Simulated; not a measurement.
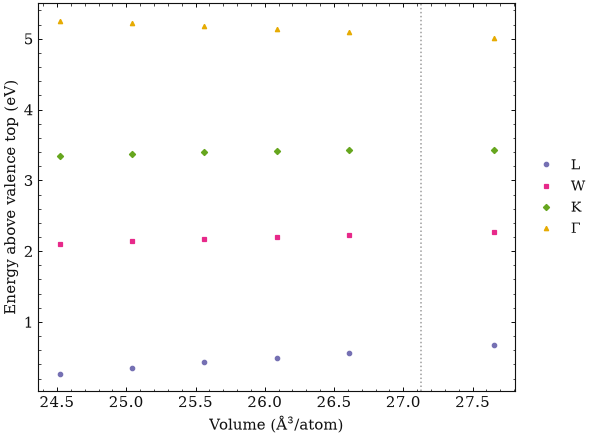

Lowest conduction level at each named k point, counted from the valence-band top at L. One run is left out (dotted line).

System: rocksalt PbS, space group Fm-3m (No. 225), 2 atoms in the primitive cell. The cell is scaled uniformly. Method: BLYP with D4 dispersion, built-in PAW, no spin polarisation, no spin-orbit coupling, 8×8×8 k mesh, 420 eV cutoff, Fermi-Dirac smearing of 0.05 eV.

| volume | L (eV) | W (eV) | K (eV) | Γ (eV) |
| --- | --- | --- | --- | --- |
| 24.52 Å³/atom | 0.27 | 2.10 | 3.34 | 5.25 |
| 25.04 Å³/atom | 0.35 | 2.14 | 3.37 | 5.22 |
| 25.56 Å³/atom | 0.43 | 2.17 | 3.39 | 5.18 |
| 26.09 Å³/atom | 0.50 | 2.20 | 3.41 | 5.14 |
| 26.61 Å³/atom | 0.56 | 2.23 | 3.42 | 5.09 |
| 27.65 Å³/atom | 0.67 | 2.27 | 3.43 | 5.00 |

Question: What does the missing run, at 27.13 Å³/atom, give?

Answer: Fits through the other points against the logarithm of the volume give 0.62 eV at L (a straight line), 2.25 eV at W (a straight line), 3.43 eV at K (a parabola) and 5.05 eV at Γ (a straight line). The run itself gives 0.62, 2.25, 3.43 and 5.05 eV, within 0.01 eV of the estimates.

The PAW data sets were made with another functional. Spin-orbit coupling is left out, which matters for Pb.

Time and hardware: 7 timed runs behind this (BLYP+D4 single point; inputs of 2 atoms) took 0.67 to 0.8 s of wall time each (median 0.69 s), on 2 threads of Intel Xeon Platinum 8581C (Emerald Rapids). Launch command: `dft run input.yaml --threads 2 --pin off --max-ram 5120MiB --backend cpu --events-out ev --progress --plain --runs-dir out`. The hosts were shared, so the times are rough. The program was a development build.
